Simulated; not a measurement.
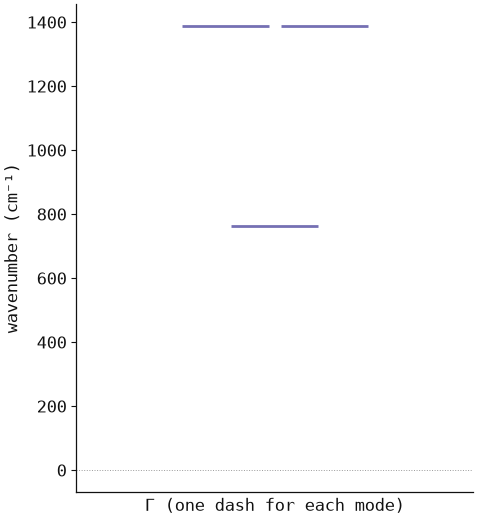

Plotted: zone-centre optical phonon frequencies (the three acoustic modes are left out).

Computed with an electronic-structure code: harmonic phonon frequencies at the zone centre with atoms at rest in the given cell, without the long-range term of polar modes, the three translations left out, imaginary frequencies are negative; plane waves with PAW datasets, Γ-centred k mesh. Level: LDA, no spin polarisation.

**For which of these solids was it computed?**
A. GaCu₃, Pm-3m (No. 221), 11.6 Å³/atom
B. BN, Fmm2 (No. 42), 8.8 Å³/atom
C. HCl, I4mm (No. 107), 16.2 Å³/atom

B, BN: modes from 762.9 to 1387.5 cm⁻¹. The others give: HCl, modes from 162.4 to 2693.4 cm⁻¹; GaCu₃, modes from 161.0 to 243.6 cm⁻¹.

For GaCu₃, limits of the calculation: metal sensitive to the k mesh.

Timing: 3 timed runs behind this (LDA phonon) took 48 s to 5.7 min of wall time each, on one thread of AMD EPYC 9R45 (Zen 5), where recorded. Some hosts were shared with other jobs. The program was a development build.
